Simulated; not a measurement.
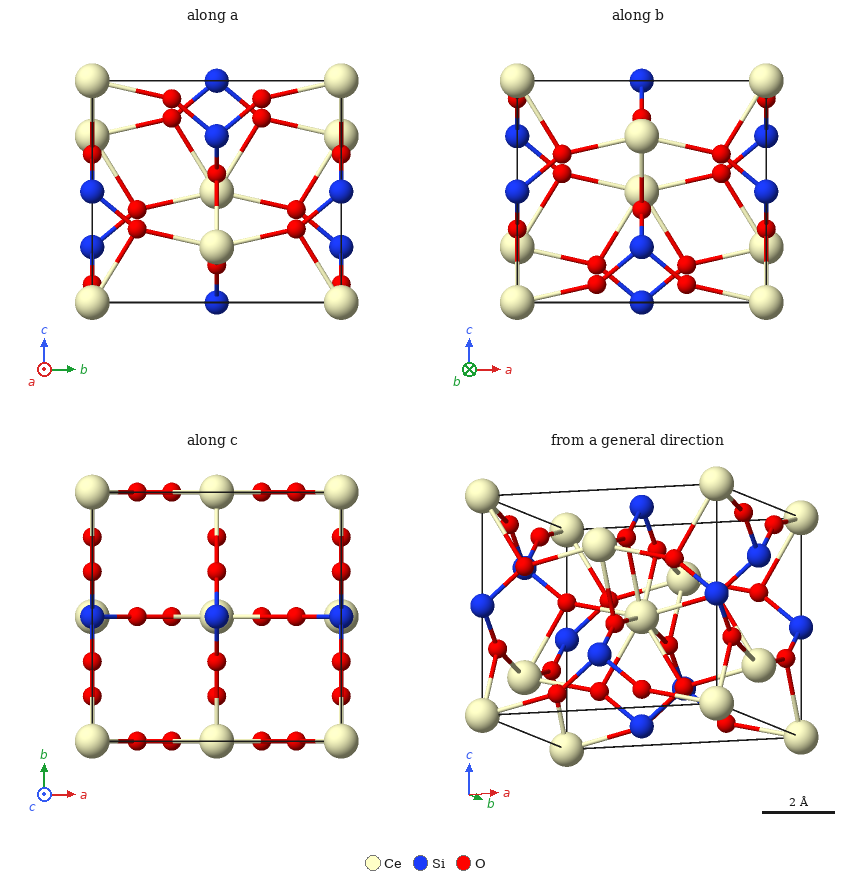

Structure drawing (ball-and-stick), viewed along the a axis, along the b axis, along the c axis and from a general direction. The wireframe shows the conventional unit cell.

The cell is given by a = 6.96 Å, b = 6.96 Å, c = 6.20 Å, α = 90.00°, β = 90.00°, γ = 90.00°.

**What composition does the cell have?**

CeSiO4. The cell holds 4 Ce, 4 Si, 16 O, counting shared atoms by their share.

**Which Bravais lattice does it have?**

Body-centred tetragonal.

**Describe the environment of the Ce atoms.**

Each Ce has eight O at about 2.3 to 2.4 Å.

**Describe the connectivity.**

The bonds build a three-dimensional framework.

Origin of the cell: a structure as deposited in the Crystallography Open Database. The atoms were relaxed in a fixed cell with DFT, PBE, plane-wave PAW, scalar-relativistic, frozen cores.

At this level of theory the cell isn't at rest (compressed, at 7 GPa), so its distances can differ from those at equilibrium, the more so the softer the solid.

The run behind this (12 atoms in its input) needed 18 s of wall time on one thread of Intel Xeon 6975P-C (Granite Rapids), with a peak memory of 0.53 GiB. The host was shared, and the program was a development build.
